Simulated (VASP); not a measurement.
System: CdI2-type HfS₂, space group P-3m1 (No. 164), 3 atoms in the cell.

```cif
data_structure
_symmetry_space_group_name_H-M 'P 1'
_symmetry_Int_Tables_number 1
_cell_length_a 3.5994
_cell_length_b 3.5994
_cell_length_c 5.7653
_cell_angle_alpha 90.000
_cell_angle_beta 90.000
_cell_angle_gamma 120.000
_cell_volume 64.69
loop_
_atom_site_label
_atom_site_type_symbol
_atom_site_fract_x
_atom_site_fract_y
_atom_site_fract_z
_atom_site_occupancy
Hf1 Hf 0.00000 0.00000 0.00000 1
S1 S 0.66667 0.33333 0.74789 1
S2 S 0.33333 0.66667 0.25211 1
```

VASP 6.6.1; PBE, VASP PAW PBE potentials, release 64 (Hf_pv, S), no spin polarisation, no spin-orbit coupling, 9×9×5 k mesh, 520 eV cutoff, Gaussian smearing of 0.03 eV.

What will the density of states look like?

There is a gap; over the k points computed it is 0.88 eV (indirect; the smallest direct gap on the k mesh is 1.86 eV). Within the window shown, the tallest peak of the filled states lies 2.6 eV under the valence-band top, at about 4.6 states per eV and cell.

Spin-orbit coupling is left out, which matters for Hf. LDA, GGA and most meta-GGA functionals understate gaps. The cell was derived from a database entry in an earlier step, so it needn't be the measured one.

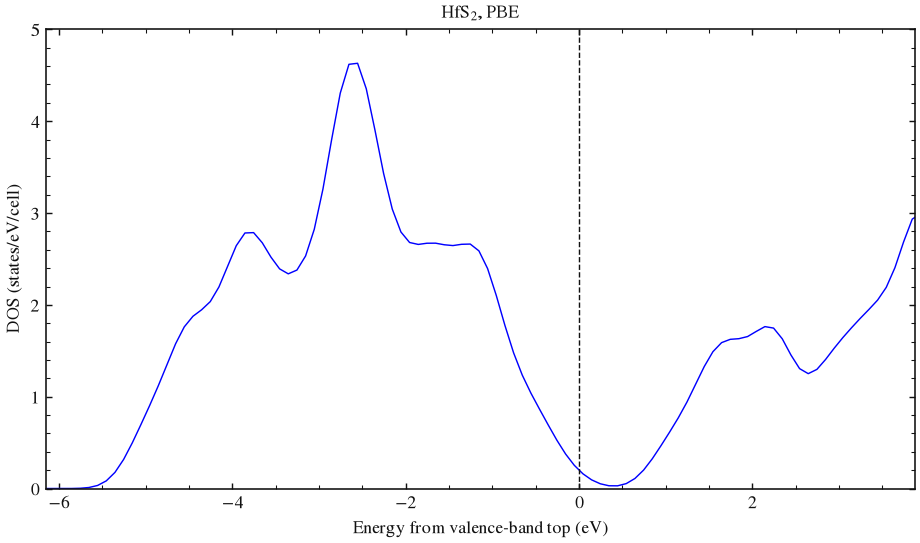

Density of states. Energies are counted from the top of the valence band. The DOS curve is built from the levels of the k mesh with Gaussians 0.55 eV wide, which also blur the band edges; ripples of that width can come from the mesh.

Cost: the PBE band structure behind this (3 atoms in its input) took 68 s on 2 MPI ranks of Intel Xeon Platinum 8375C (Ice Lake). The command was `mpirun -np 2 vasp_std > vasp.out`. The host was shared with other jobs.
